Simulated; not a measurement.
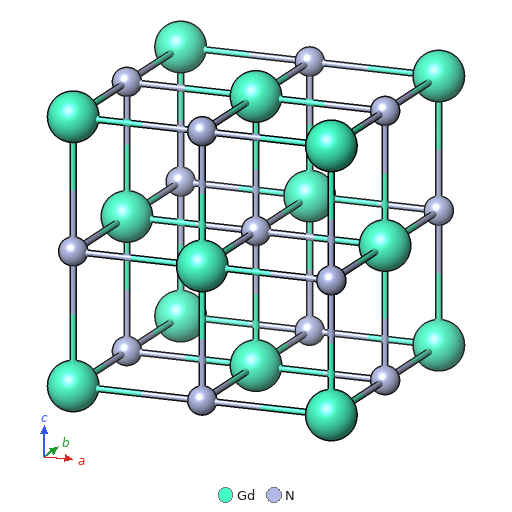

System: GdN, space group Fm-3m (No. 225). The picture shows the conventional cell.

Structure:
```cif
data_structure
_symmetry_space_group_name_H-M 'P 1'
_symmetry_Int_Tables_number 1
_cell_length_a 3.5348
_cell_length_b 3.5348
_cell_length_c 3.5348
_cell_angle_alpha 60.000
_cell_angle_beta 60.000
_cell_angle_gamma 60.000
_cell_volume 31.23
loop_
_atom_site_label
_atom_site_type_symbol
_atom_site_fract_x
_atom_site_fract_y
_atom_site_fract_z
_atom_site_occupancy
Gd1 Gd 0.00000 0.00000 0.00000 1
N1 N 0.50000 0.50000 0.50000 1
```

How it was computed, with an electronic-structure code: periodic Kohn-Sham DFT of a crystal at fixed atoms, scaled to the stated factor times the given cell; pressure positive in compression. Level: PBE, collinear spin. The state reached is ferromagnetic.

- method: frozen-core PAW
- relativity: scalar
- k mesh: 13×13×13
- occupations: Fermi–Dirac
- smearing width: 0.05 eV
- wave cutoff: 420 eV
- PAW set: soft_2

V(given) is 15.62 Å³/atom.

Predict the pressure and cell moment against V/V(given). The V/V(given) takes the values 0.941, 0.970, 1.000, 1.030, 1.060.

The pressure falls from 8.6 GPa at V/V(given) 0.941 to −8.6 GPa at 1.060, and changes sign near 0.991. The cell moment stays at about 7.000 μB. The volume at zero pressure from a fit of the pressures is 15.5 Å³/atom. The bulk modulus from that fit is 148 GPa.

```json
{"V/V(given)": "0.941", "pressure (GPa)": "8.6", "cell moment (μB)": "6.998"}
{"V/V(given)": "0.970", "pressure (GPa)": "3.3", "cell moment (μB)": "7.000"}
{"V/V(given)": "1.000", "pressure (GPa)": "-1.3", "cell moment (μB)": "7.000"}
{"V/V(given)": "1.030", "pressure (GPa)": "-5.2", "cell moment (μB)": "7.000"}
{"V/V(given)": "1.060", "pressure (GPa)": "-8.6", "cell moment (μB)": "7.000"}
```

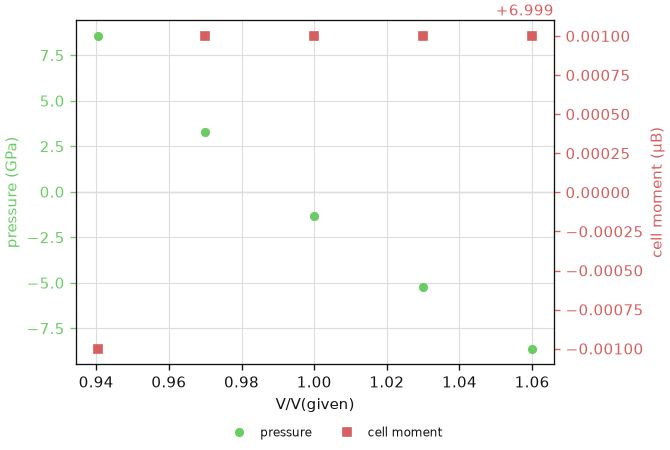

Keep in mind: no spin-orbit coupling on heavy atoms; open f shell, the state may not be the lowest.

Timing: 5 timed runs behind this (inputs of 2 atoms) took 12 to 23 s of wall time each (median 13 s), on one thread of Arm Neoverse V1. Launch command: `dft run input.yaml --threads 1 --pin off --max-ram 3072MiB --backend cpu --events-out ev --progress --plain --runs-dir out`. The hosts were shared, so the times are rough. The program was a development build.
